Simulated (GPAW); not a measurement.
# MgO (Fm-3m) in GPAW: a series of runs

Runs on MgO. Level: PBE. Tasks: single point.

Everything below comes from runs of GPAW 26.7.0. Logs are shortened: lines on timing, memory, paths and dates and some standing lists are left out, and cuts for length are marked. The log counts tension as positive stress, the text compression.

**The experiment to reproduce.**

From “Electronic structure of alkaline earth and post-transition metal oxides”, 2009, arxiv:0908.1581, for a bulk crystal of MgO: band gap 7.83 eV.

The runs below are set against these values where they give the same quantity.

## Step 1: Starting point

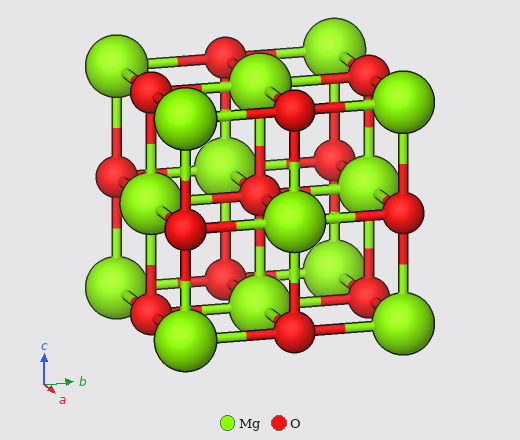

The structure, seen slightly off an axis (magnesium green, oxygen red).

The cell is a database's computed one.

## Step 2: Single point, PBE

The input, run.py:

```python
from ase import Atoms
from ase.dft.bandgap import bandgap
from ase.io import write
from ase.units import GPa
from gpaw import GPAW, PW

atoms = Atoms(['Mg', 'O'],
              cell=[[0.0, 2.0970013927, 2.0970013927],
                    [2.0970013927, 0.0, 2.0970013927],
                    [2.0970013927, 2.0970013927, 0.0]],
              scaled_positions=[[0.0, 0.0, 0.0],
                                [0.5, 0.5, 0.5]],
              pbc=True)

calc = GPAW(mode=PW(800),
            xc='PBE',
            kpts={'size': (11, 11, 11), 'gamma': True},
            occupations={'name': 'methfessel-paxton', 'order': 0, 'width': 0.024},
            nbands=16,
            convergence={'density': 1e-05, 'energy': 1e-05},
            maxiter=150,
            txt='gpaw.txt')
atoms.calc = calc
energy = atoms.get_potential_energy()
forces = atoms.get_forces()
stress = atoms.get_stress()
calc.write('gs.gpw')
write('result.traj', atoms)
print(f'Energy: {energy:.6f} eV')
print('Forces (eV/A):')
print(forces.round(4))
print('Stress (GPa):', (stress / GPa).round(3))
print('Fermi level:', round(calc.get_fermi_level(), 4), 'eV')
print(f'Gap: {bandgap(calc)[0]:.4f} eV, direct: {bandgap(calc, direct=True)[0]:.4f} eV')
```

Potentials or basis: GPAW PAW data sets (gpaw-data 1.2.1), pw.

Launch:

```
$ OMP_NUM_THREADS=1 python run.py
```

gpaw.txt:

```text
__  _  _
 | _ |_)|_||  |
 |__||  | ||/\| - 26.7.0

Input parameters:
  mode=PW(ecut=800.0),
  convergence={'density': 1e-05, 'energy': 1e-05},
  kpts=MonkhorstPack(size=(11, 11, 11), gamma=True),
  maxiter=150,
  nbands=16,
  occupations=Occupations(name='methfessel-paxton', order=0, width=0.024),
  xc=XC(name='PBE')

Diagonalizing LCAO Hamiltonian
Converting LCAO to pw mode

              O

       Mg

Atoms  # Å, Bohr magnetons
|   | symbol |        x |        y |        z |    initial magnetic moments |
|---|--------|----------|----------|----------|-----------------------------|
| 0 |     Mg | 0.000000 | 0.000000 | 0.000000 | ( 0.0000,  0.0000,  0.0000) |
| 1 |      O | 2.097001 | 2.097001 | 2.097001 | ( 0.0000,  0.0000,  0.0000) |

Unit cell  # Å
| periodic |        x |        y |        z |  lengths |    angles |
|----------|----------|----------|----------|----------|-----------|
|      yes | 0.000000 | 2.097001 | 2.097001 | 2.965608 | 60.000000 |
|      yes | 2.097001 | 0.000000 | 2.097001 | 2.965608 | 60.000000 |
|      yes | 2.097001 | 2.097001 | 0.000000 | 2.965608 | 60.000000 |

Number of symmetries: 48
Symmetry operations  # r_c * U_cc + t_c -> r_c
|    | kind |            matrix            |
|----|------|------------------------------|
|  0 |  σ   |  1, 0, 0,  1, 0,-1,  1,-1, 0 |
|  1 |  C2  |  1, 0, 0,  1,-1, 0,  1, 0,-1 |
|  2 |  E   |  1, 0, 0,  0, 1, 0,  0, 0, 1 |
|  3 |  σ   |  1, 0, 0,  0, 0, 1,  0, 1, 0 |
|  4 |  C4  |  1, 0,-1,  1, 0, 0,  1,-1, 0 |
|  5 |  S6  |  1, 0,-1,  1,-1, 0,  1, 0, 0 |
|  6 |  σ   |  1, 0,-1,  0, 1,-1,  0, 0,-1 |
|  7 |  C3  |  1, 0,-1,  0, 0,-1,  0, 1,-1 |
|  8 |  S6  |  1,-1, 0,  1, 0, 0,  1, 0,-1 |
|  9 |  C4  |  1,-1, 0,  1, 0,-1,  1, 0, 0 |
| 10 |  C3  |  1,-1, 0,  0,-1, 1,  0,-1, 0 |
| 11 |  σ   |  1,-1, 0,  0,-1, 0,  0,-1, 1 |
| 12 |  σ   |  0, 1, 0,  1, 0, 0,  0, 0, 1 |
| 13 |  C4  |  0, 1, 0,  0, 1,-1, -1, 1, 0 |
| 14 |  C3  |  0, 1, 0,  0, 0, 1,  1, 0, 0 |
| 15 |  S6  |  0, 1, 0, -1, 1, 0,  0, 1,-1 |
| 16 |  C2  |  0, 1,-1,  1, 0,-1,  0, 0,-1 |
| 17 |  σ   |  0, 1,-1,  0, 1, 0, -1, 1, 0 |
| 18 |  S4  |  0, 1,-1,  0, 0,-1,  1, 0,-1 |
| 19 |  C4  |  0, 1,-1, -1, 1, 0,  0, 1, 0 |
| 20 |  C3  |  0, 0, 1,  1, 0, 0,  0, 1, 0 |
| 21 |  σ   |  0, 0, 1,  0, 1, 0,  1, 0, 0 |
| 22 |  S6  |  0, 0, 1,  0,-1, 1, -1, 0, 1 |
| 23 |  C4  |  0, 0, 1, -1, 0, 1,  0,-1, 1 |
| 24 |  S4  |  0, 0,-1,  1, 0,-1,  0, 1,-1 |
| 25 |  C3  |  0, 0,-1,  0, 1,-1,  1, 0,-1 |
| 26 |  C2  |  0, 0,-1,  0,-1, 0, -1, 0, 0 |
| 27 |  S6  |  0, 0,-1, -1, 0, 0,  0,-1, 0 |
| 28 |  S4  |  0,-1, 1,  1,-1, 0,  0,-1, 0 |
| 29 |  C4  |  0,-1, 1,  0, 0, 1, -1, 0, 1 |
| 30 |  C2  |  0,-1, 1,  0,-1, 0,  1,-1, 0 |
| 31 |  σ   |  0,-1, 1, -1, 0, 1,  0, 0, 1 |
| 32 |  C3  |  0,-1, 0,  1,-1, 0,  0,-1, 1 |
| 33 |  S6  |  0,-1, 0,  0, 0,-1, -1, 0, 0 |
| 34 |  S4  |  0,-1, 0,  0,-1, 1,  1,-1, 0 |
| 35 |  C2  |  0,-1, 0, -1, 0, 0,  0, 0,-1 |
| 36 |  C2  | -1, 1, 0,  0, 1, 0,  0, 1,-1 |
| 37 |  S6  | -1, 1, 0,  0, 1,-1,  0, 1, 0 |
| 38 |  S4  | -1, 1, 0, -1, 0, 1, -1, 0, 0 |
| 39 |  C3  | -1, 1, 0, -1, 0, 0, -1, 0, 1 |
| 40 |  S6  | -1, 0, 1,  0, 0, 1,  0,-1, 1 |
| 41 |  C2  | -1, 0, 1,  0,-1, 1,  0, 0, 1 |
| 42 |  C3  | -1, 0, 1, -1, 1, 0, -1, 0, 0 |
| 43 |  S4  | -1, 0, 1, -1, 0, 0, -1, 1, 0 |
| 44 |  C2  | -1, 0, 0,  0, 0,-1,  0,-1, 0 |
| 45 |  i   | -1, 0, 0,  0,-1, 0,  0, 0,-1 |
| 46 |  σ   | -1, 0, 0, -1, 1, 0, -1, 0, 1 |
| 47 |  C2  | -1, 0, 0, -1, 0, 1, -1, 1, 0 |

BZ-sampling:
  Number of BZ points: 1331
  Number of IBZ points: 56

  Monkhorst-Pack size: [11, 11, 11]
  Monkhorst-Pack shift: [0, 0, 0]

K-points  # in reciprocal-cell coordinates
|     |                                coordinates |     weight |
|-----|--------------------------------------------|------------|
|   0 | (  0.00000000,   0.00000000,   0.00000000) | 0.00075131 |
|   1 | (  0.09090909,   0.09090909,   0.00000000) | 0.00450789 |
|   2 | (  0.09090909,   0.09090909,   0.09090909) | 0.00601052 |
|   3 | (  0.18181818,   0.09090909,   0.09090909) | 0.00901578 |
|   4 | (  0.18181818,   0.18181818,   0.00000000) | 0.00450789 |
|   5 | (  0.18181818,   0.18181818,   0.09090909) | 0.01803156 |
|   6 | (  0.18181818,   0.18181818,   0.18181818) | 0.00601052 |
|   7 | (  0.27272727,   0.18181818,   0.09090909) | 0.01803156 |
|   8 | (  0.27272727,   0.18181818,   0.18181818) | 0.01803156 |
|   9 | (  0.27272727,   0.27272727,   0.00000000) | 0.00450789 |
| ... |                                            |            |
|  55 | (  0.45454545,   0.45454545,   0.45454545) | 0.00601052 |

Plane wave coefficients: 959
Cutoff: 800.0 eV

Spin-components: 1 (collinear spins)
Bands:           16
Projectors:      10
Spin-degeneracy: 2
Datatype:        complex128

Parallelization:
  kpt:    1
  domain: 1
  band:   1

Density:
  Valence electrons: 16.0
  Components: 1
  Grid points: [20 20 20]
  Charge: 0.0  # |e|

Potential:
  Grid points: [20 20 20]

species:
  Mg:
    name:    Magnesium
    Z:       12.0
    valence: 10
    core:    2
    charge:  0.0  # [|e|]
    compensation charges:
      type: gauss
      rc: 0.33  # [Å]
      lmax: 2
    cutoffs:
      filter: 1.86  # [Å]
      core: 0.54  # [Å]
    projectors
    | kind |    occ | energy [eV] | rcut [Å] |
    |------|--------|-------------|----------|
    |   2s |  2.000 |     -79.840 |    1.090 |
    |   3s |  2.000 |      -4.705 |    1.090 |
    |   2p |  6.000 |     -46.613 |    1.085 |
    |   3p |  0.000 |      -1.330 |    1.085 |
    |    d |        |       0.000 |    1.037 |

    Using partial waves for Mg as LCAO basis

  O:
    name:    Oxygen
    Z:       8.0
    valence: 6
    core:    2
    charge:  0.0  # [|e|]
    compensation charges:
      type: gauss
      rc: 0.21  # [Å]
      lmax: 2
    cutoffs:
      filter: 1.17  # [Å]
      core: 0.83  # [Å]
    projectors
    | kind |    occ | energy [eV] | rcut [Å] |
    |------|--------|-------------|----------|
    |   2s |  2.000 |     -23.961 |    0.688 |
    |   2p |  4.000 |      -9.029 |    0.598 |
    |    s |        |       3.251 |    0.688 |
    |    p |        |      18.182 |    0.598 |
    |    d |        |       0.000 |    0.619 |

    Using partial waves for O as LCAO basis

Reference energy: -7490.497190  # eV

eigensolver:
  PPCG
  Converge bands: occupied
  niter=2

density mixing:
  MSR1-Mixer
  Pratt-step length: 0.05
  Maximum mixing coefficient: 0.75
  Old densities: 10
  SVD Regularization: 0.005
  Good broyden scale: 1.0
  Trust region scale: 1.0
  Backstep threshold: 4.0
  History deletion threshold: 6.0
  Fourier metric: weight=20.0, sigma=0.015

occupation numbers:
  Methfessel-Paxton:
    width: 0.0240  # eV
    order: 0

poisson solver:
  ecut: 6400.0  # eV

xc functional:
  name: PBE with 2 nearest neighbor stencil

convergence criteria:
- Maximum integral of absolute [dens]ity change: 1e-05 electrons / valence electron
- Maximum [total energy] change in last 3 cyles: 1e-05 eV / valence electron
- Maximum integral of absolute [eigenst]ate change: 4e-08 eV^2 / valence electron
maximum number of iterations: 150

SCF iterations
|iter     | |      energy | eigst |  dens |
|---------|-|-------------|-------|-------|
|iter:   1| |  -13.516536 | +0.17 |       |
|iter:   2| |  -13.159845 | -2.14 | -0.99 |
|iter:   3| |  -12.183760 | -1.37 | -1.04 |
|iter:   4| |  -12.189972 | -3.10 | -1.58 |
|iter:   5| |  -12.195715 | -3.07 | -1.85 |
|iter:   6| |  -12.195768 | -5.29 | -3.02 |
|iter:   7| |  -12.195785c| -6.18 | -3.40 |
|iter:   8| |  -12.195785c| -7.95c| -4.39 |
|iter:   9| |  -12.195785c| -8.21c| -5.14c|

Converged in 9 steps
Energy contributions relative to reference atoms: (reference = -7490.497190)

Energy contributions:
  Kinetic:          13.284714
  Coulomb:         -11.227278
  Zero:              0.191287
  External:          0.000000
  Xc:              -14.444509
  Entropy:           0.000000
  Spinorbit:         0.000000
  ----------------------------
  Free energy:     -12.195785
  Extrapolated:    -12.195785

dipole moment: (-6.014540, -6.014540, -6.014540)  # |e|*Ang

Fermi level: 5.689
Eigenvalues  # (at kpt = [0.000, 0.000, 0.000])
| band index |      eig [eV] | occ [0-2] |
|------------|---------------|-----------|
|          0 |       -67.346 |     2.000 |
|          1 |       -34.089 |     2.000 |
|          2 |       -34.089 |     2.000 |
|          3 |       -34.089 |     2.000 |
|          4 |       -12.274 |     2.000 |
|          5 |         5.010 |     2.000 |
[... 8 lines left out ...]
|         14 |        26.672 |     0.000 |
|         15 |        29.621 |     0.000 |

Gap: 4.895 eV
Transition (v -> c):
  (s=0, k=0, n=7, [0.00, 0.00, 0.00]) -> (s=0, k=0, n=8, [0.00, 0.00, 0.00])
No difference between direct/indirect transitions

Forces  # eV/Ang
|        x |        y |        z |
|----------|----------|----------|
|  0.00000 | -0.00000 |  0.00000 |  # Mg   0
| -0.00000 |  0.00000 | -0.00000 |  # O    1

Stress tensor  # eV/Ang^3
|         x |         y |         z |
|-----------|-----------|-----------|
| -0.043490 |  0.000000 |  0.000000 |
|  0.000000 | -0.043490 |  0.000000 |
|  0.000000 |  0.000000 | -0.043490 |

# Writing to gs.gpw (mode='')
```

stdout:

```text
Energy: -12.195785 eV
Forces (eV/A):
[[ 0. -0.  0.]
 [-0.  0. -0.]]
Stress (GPa): [-6.968 -6.968 -6.968  0.     0.     0.   ]
Fermi level: 5.6888 eV
Gap: 4.8946 eV, direct: 4.8946 eV
```

It took 7.8 s on 1 thread of Intel Xeon 6975P-C (Granite Rapids), shared host; peak memory 0.15 GiB.

What came out:

```
Free energy            : -12.1958 eV
Pressure               : 7.0 GPa
Band gap on the k mesh : 4.89 eV, direct
```

## Step 3: Single point, PBE

Edit run.py of step 2 so:

```diff
@@ -17,3 +17,3 @@
             kpts={'size': (11, 11, 11), 'gamma': True},
-            occupations={'name': 'methfessel-paxton', 'order': 0, 'width': 0.024},
+            occupations={'name': 'methfessel-paxton', 'order': 0, 'width': 0.025},
             nbands=16,
```

Potentials or basis: GPAW PAW data sets (gpaw-data 1.2.1), pw.

Launch:

```
$ OMP_NUM_THREADS=1 python run.py
```

gpaw.txt:

```text
__  _  _
 | _ |_)|_||  |
 |__||  | ||/\| - 26.7.0

Input parameters:
  mode=PW(ecut=800.0),
  convergence={'density': 1e-05, 'energy': 1e-05},
  kpts=MonkhorstPack(size=(11, 11, 11), gamma=True),
  maxiter=150,
  nbands=16,
  occupations=Occupations(name='methfessel-paxton', order=0, width=0.025),
  xc=XC(name='PBE')

Diagonalizing LCAO Hamiltonian
Converting LCAO to pw mode

              O

       Mg

Atoms  # Å, Bohr magnetons
|   | symbol |        x |        y |        z |    initial magnetic moments |
|---|--------|----------|----------|----------|-----------------------------|
| 0 |     Mg | 0.000000 | 0.000000 | 0.000000 | ( 0.0000,  0.0000,  0.0000) |
| 1 |      O | 2.097001 | 2.097001 | 2.097001 | ( 0.0000,  0.0000,  0.0000) |

Unit cell  # Å
| periodic |        x |        y |        z |  lengths |    angles |
|----------|----------|----------|----------|----------|-----------|
|      yes | 0.000000 | 2.097001 | 2.097001 | 2.965608 | 60.000000 |
[... 199 lines left out ...]

Converged in 9 steps
Energy contributions relative to reference atoms: (reference = -7490.497190)

Energy contributions:
  Kinetic:          13.284714
  Coulomb:         -11.227278
  Zero:              0.191287
  External:          0.000000
  Xc:              -14.444509
  Entropy:           0.000000
  Spinorbit:         0.000000
  ----------------------------
  Free energy:     -12.195785
  Extrapolated:    -12.195785

dipole moment: (-6.014540, -6.014540, -6.014540)  # |e|*Ang

Fermi level: 5.689
Eigenvalues  # (at kpt = [0.000, 0.000, 0.000])
| band index |      eig [eV] | occ [0-2] |
|------------|---------------|-----------|
|          0 |       -67.346 |     2.000 |
|          1 |       -34.089 |     2.000 |
|          2 |       -34.089 |     2.000 |
|          3 |       -34.089 |     2.000 |
|          4 |       -12.274 |     2.000 |
|          5 |         5.010 |     2.000 |
[... 8 lines left out ...]
|         14 |        26.672 |     0.000 |
|         15 |        29.621 |     0.000 |

Gap: 4.895 eV
Transition (v -> c):
  (s=0, k=0, n=7, [0.00, 0.00, 0.00]) -> (s=0, k=0, n=8, [0.00, 0.00, 0.00])
No difference between direct/indirect transitions

Forces  # eV/Ang
|        x |        y |        z |
|----------|----------|----------|
|  0.00000 | -0.00000 | -0.00000 |  # Mg   0
| -0.00000 |  0.00000 | -0.00000 |  # O    1

Stress tensor  # eV/Ang^3
|         x |         y |         z |
|-----------|-----------|-----------|
| -0.043490 |  0.000000 |  0.000000 |
|  0.000000 | -0.043490 | -0.000000 |
|  0.000000 | -0.000000 | -0.043490 |

# Writing to gs.gpw (mode='')
```

Run time: 8 s. Hardware: 1 thread of Intel Xeon 6975P-C (Granite Rapids), shared host; peak memory 0.15 GiB.

Results:

```
Free energy            : -12.1958 eV
Pressure               : 7.0 GPa
Band gap on the k mesh : 4.89 eV, direct
```

Levels at points of the mesh, in eV from the valence-band top:
```tsv
k point	band 4	band 5	band 6	band 7	band 8	band 9	band 10	band 11	band 12
(0.00, 0.00, 0.00)	-39.10	-17.28	0.00	0.00	0.00	4.89	15.90	15.90	15.90
```

## Step 4: Single point, PBE

The input, run.py:

```python
from ase.dft.bandgap import bandgap
from ase.io import read, write
from ase.units import GPa
from gpaw import GPAW, PW

atoms = read('MgO.xyz')

calc = GPAW(mode=PW(800),
            xc='PBE',
            kpts={'size': (11, 11, 11), 'gamma': True},
            occupations={'name': 'methfessel-paxton', 'order': 0, 'width': 0.026000000000000002},
            nbands=16,
            convergence={'density': 1e-05, 'energy': 1e-05},
            maxiter=150,
            txt='gpaw.txt')
atoms.calc = calc
energy = atoms.get_potential_energy()
forces = atoms.get_forces()
stress = atoms.get_stress()
calc.write('gs.gpw')
write('result.traj', atoms)
print(f'Energy: {energy:.6f} eV')
print('Forces (eV/A):')
print(forces.round(4))
print('Stress (GPa):', (stress / GPa).round(3))
print('Fermi level:', round(calc.get_fermi_level(), 4), 'eV')
print(f'Gap: {bandgap(calc)[0]:.4f} eV, direct: {bandgap(calc, direct=True)[0]:.4f} eV')
```

The input, MgO.xyz:

```xyz
2
Lattice="0.0000000000 2.0970013927 2.0970013927 2.0970013927 0.0000000000 2.0970013927 2.0970013927 2.0970013927 0.0000000000" Properties=species:S:1:pos:R:3 pbc="T T T"
Mg     0.0000000000      0.0000000000      0.0000000000
O      2.0970013927      2.0970013927      2.0970013927
```

Launch:

```
$ OMP_NUM_THREADS=1 python run.py
```

Wall time 7.7 s (1 thread of Intel Xeon 6975P-C (Granite Rapids), shared host); peak memory 0.16 GiB.

Results (log left out):

```
Free energy            : -12.1958 eV
Pressure               : 7.0 GPa
Band gap on the k mesh : 4.89 eV, direct
```

Levels at points of the mesh, in eV from the valence-band top:
```tsv
k point	band 4	band 5	band 6	band 7	band 8	band 9	band 10	band 11	band 12
(0.00, 0.00, 0.00)	-39.10	-17.28	0.00	0.00	0.00	4.89	15.90	15.90	15.90
```

## Step 5: Single point, PBE

Edit run.py of step 4 so:

```diff
@@ -2,6 +2,7 @@
 from ase.io import read, write
-from ase.units import GPa
+from ase.units import Bohr, GPa
 from gpaw import GPAW, PW
+from gpaw.elf import elf_from_dft_calculation
 
-atoms = read('MgO.xyz')
+atoms = read('POSCAR')
 
@@ -10,3 +11,3 @@
             kpts={'size': (11, 11, 11), 'gamma': True},
-            occupations={'name': 'methfessel-paxton', 'order': 0, 'width': 0.026000000000000002},
+            occupations={'name': 'methfessel-paxton', 'order': 0, 'width': 0.027000000000000003},
             nbands=16,
@@ -27 +28,6 @@
 print(f'Gap: {bandgap(calc)[0]:.4f} eV, direct: {bandgap(calc, direct=True)[0]:.4f} eV')
+
+# fields on the real-space grid
+write('density.cube', atoms, data=calc.get_pseudo_density() * Bohr**3)
+write('potential.cube', atoms, data=calc.get_electrostatic_potential())
+write('elf.cube', atoms, data=elf_from_dft_calculation(calc).data)
```

The input, POSCAR:

```
MgO
1.0
    0.0000000000      2.0970013927      2.0970013927
    2.0970013927      0.0000000000      2.0970013927
    2.0970013927      2.0970013927      0.0000000000
Mg O
1 1
Direct
    0.0000000000      0.0000000000      0.0000000000
    0.5000000000      0.5000000000      0.5000000000
```

Launch:

```
$ OMP_NUM_THREADS=1 python run.py
```

Wall time 7.9 s (1 thread of Intel Xeon 6975P-C (Granite Rapids), shared host); peak memory 0.15 GiB.

The run converged. Its results:

```
Free energy            : -12.1958 eV
Pressure               : 7.0 GPa
Band gap on the k mesh : 4.89 eV, direct
```

Levels at points of the mesh, in eV from the valence-band top:
| k point | band 4 | band 5 | band 6 | band 7 | band 8 | band 9 | band 10 | band 11 | band 12 |
| --- | --- | --- | --- | --- | --- | --- | --- | --- | --- |
| (0.00, 0.00, 0.00) | -39.10 | -17.28 | 0.00 | 0.00 | 0.00 | 4.89 | 15.90 | 15.90 | 15.90 |

The maps below are laid out on the conventional cell.

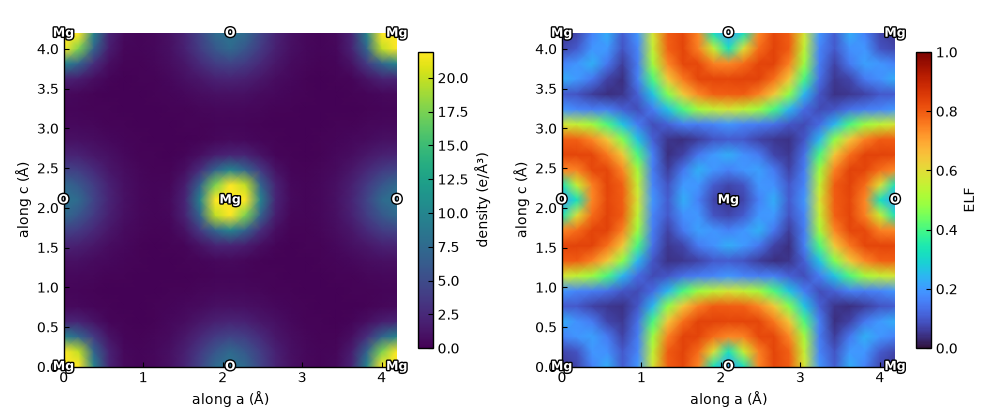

Density (left) and ELF (right) in the ac plane at y = 0.000 (fractional), which holds Mg and O. Only atoms in the plane are labelled; the density scale stops at 21.91 e/Å³. Both are smooth PAW fields of the valence electrons: close to the nuclei they are not physical.

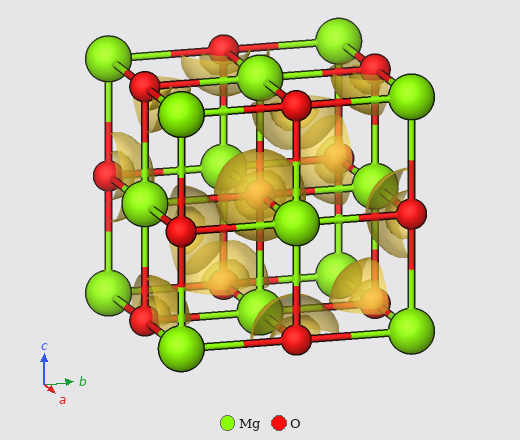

Surface of ELF = 0.78, just under the lower of the main maxima, in one cell; it is cut at the cell's faces.

The highest ELF values outside the cores: 0.84 in the shell around O, 0.6 Å from O.

(Part 1 of 2 ends here.)
